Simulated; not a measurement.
This input was run:

```
crystal:
  lattice:
    - [4.1537001214, 0.0, 0.0]
    - [-2.0768500607, 3.5972098248, 0.0]
    - [0.0, 0.0, 6.862]
  atoms:
    - { symbol: Mg, position: [0.0, 0.0, 0.0] }
    - { symbol: I, position: [0.3333333333, 0.6666666667, 0.75763] }
    - { symbol: I, position: [0.6666666667, 0.3333333333, 0.24237] }
kpoints:
  mp_grid: { grid: [7, 7, 4] }
  band_path:
    path:
      - [0.0, 0.0, 0.0]
      - [0.5, 0.0, 0.0]
      - [0.3333333333, 0.3333333333, 0.0]
      - [0.0, 0.0, 0.0]
      - [0.0, 0.0, 0.5]
      - [0.5, 0.0, 0.5]
      - [0.3333333333, 0.3333333333, 0.5]
      - [0.0, 0.0, 0.5]
      - [0.5, 0.0, 0.5]
    npoints: 14
scf:
  occupations: { method: fermi_dirac, width: 0.03 }
hamiltonian:
  xc: pbe
  pseudopotentials: { kind: all_electron, lapw: { basis_error: 0.001 } }
output:
  forces: true
  stress: true
  eigenvalues: true
  populations: true
  dos: { projected: true, de: 0.2, e_range: [-14, 8] }
```

Launched with:
```bash
dft run input.yaml --threads 1 --pin off --max-ram 3072MiB --backend cpu --events-out ev --progress --plain --runs-dir out
```

Predict the main features of the band structure. The path is Γ–M–K–Γ–A–L–H–A–L.

The material is gapped. The gap along this path is 3.54 eV and indirect, from the valence-band top at Γ to the conduction-band bottom at L; the smallest direct gap is 3.70 eV, at Γ. The top valence level at Γ is a single band, not degenerate (spin aside). The next level lies only 0.09 eV lower. The top valence band spans 1.2 eV and the lowest conduction band 1.3 eV. The direct gaps are 5.14 eV at K, 4.10 eV at M and 4.85 eV at A.

Spin-orbit coupling is left out, which matters for I.

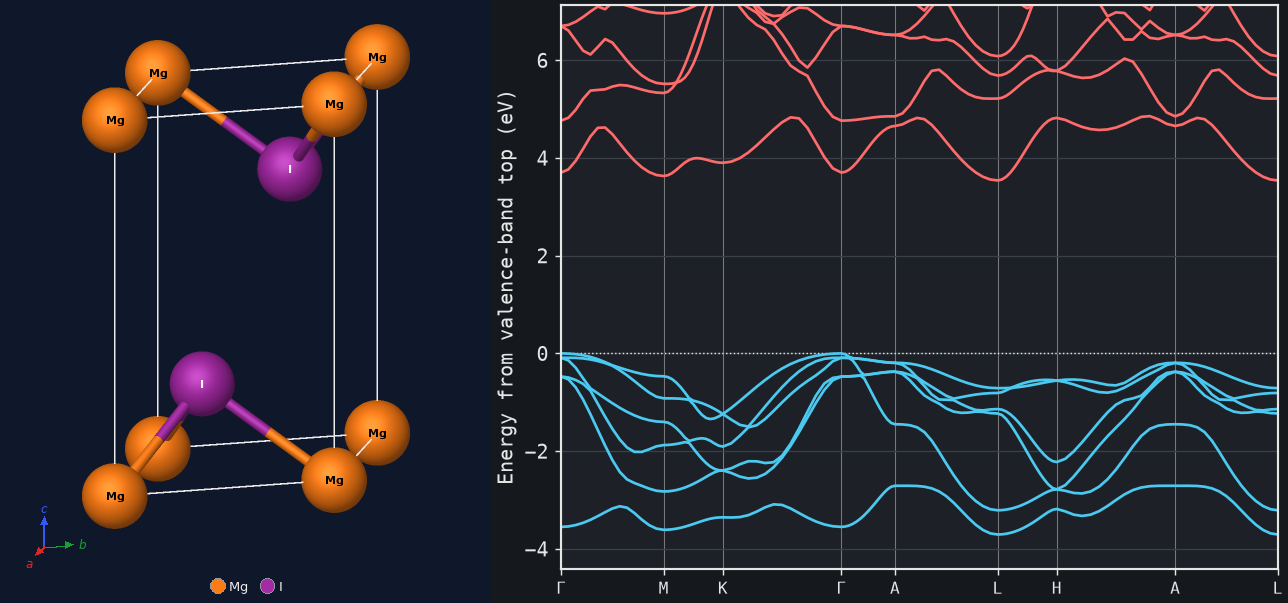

Band structure, beside the structure. Energies are counted from the top of the valence band. The path runs straight from each named point to the next.

The calculation behind this (3 atoms in its input) took 33 s of wall time on one thread of Arm Neoverse V1. The host was shared, so the time is rough. The program was a development build.
